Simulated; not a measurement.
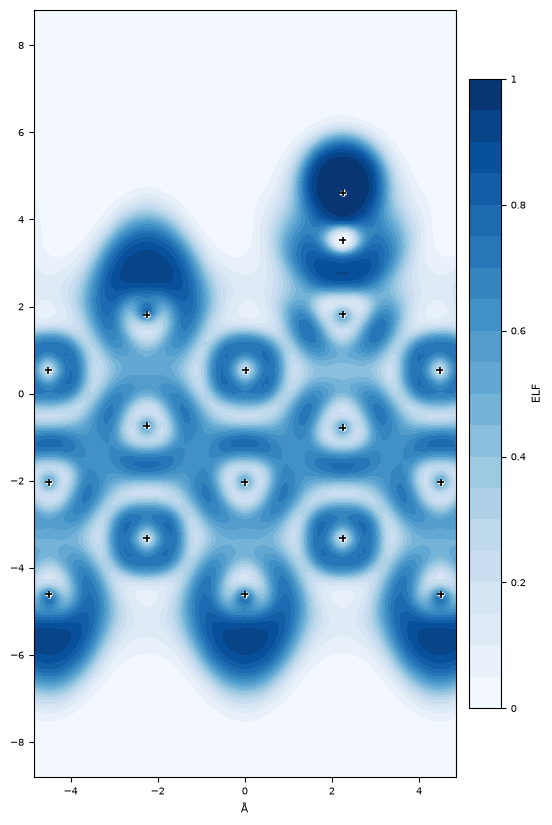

The ELF on a plane through atoms (crosses mark nuclei in the plane).

All numbers below come from DFT PBE+D3(BJ), scalar-relativistic, plane waves, PAW.

Candidates:
A. Si₁₆Mo₈HC (slab), a = 6.36 Å, b = 6.36 Å, c = 26.58 Å, α = 90.00°, β = 90.00°, γ = 90.00°. Relaxed with some atoms or directions held in place (force components of up to 0.4 eV/Å remain); computed without spin polarisation.
B. Ti (slab), a = 5.71 Å, b = 5.71 Å, c = 23.99 Å, α = 90.00°, β = 90.00°, γ = 120.00°. Relaxed with some atoms or directions held in place (force components of up to 0.4 eV/Å remain); computed without spin polarisation.
C. In₁₈Se₁₈F (cell charge −1, with a compensating background) (cell with a defect), a = 10.63 Å, b = 10.63 Å, c = 10.81 Å, α = 102.04°, β = 117.52°, γ = 108.57°. 

**Which candidate gave the map?**

Candidate A: Si₁₆Mo₈HC on the (11̄0) plane of the calculation cell, a cut from vacuum to vacuum, which holds Si, Mo, C and H. C–H (1.08 Å): the ELF climbs to about 1 towards the hydrogen, as it does in any bond to H: an ordinary covalent bond to hydrogen. Si–C (1.70 Å): the ELF peaks at about 0.90 between the atoms.

Timing: 3 timed runs behind this (PBE+D3(BJ) relaxation; inputs of 16 to 37 atoms) took 21 s to 1.8 min of wall time each, on 4 threads of AMD EPYC 9R45 (Zen 5) or Intel Xeon Platinum 8488C (Sapphire Rapids). The hosts were shared with other jobs. The program was a development build.
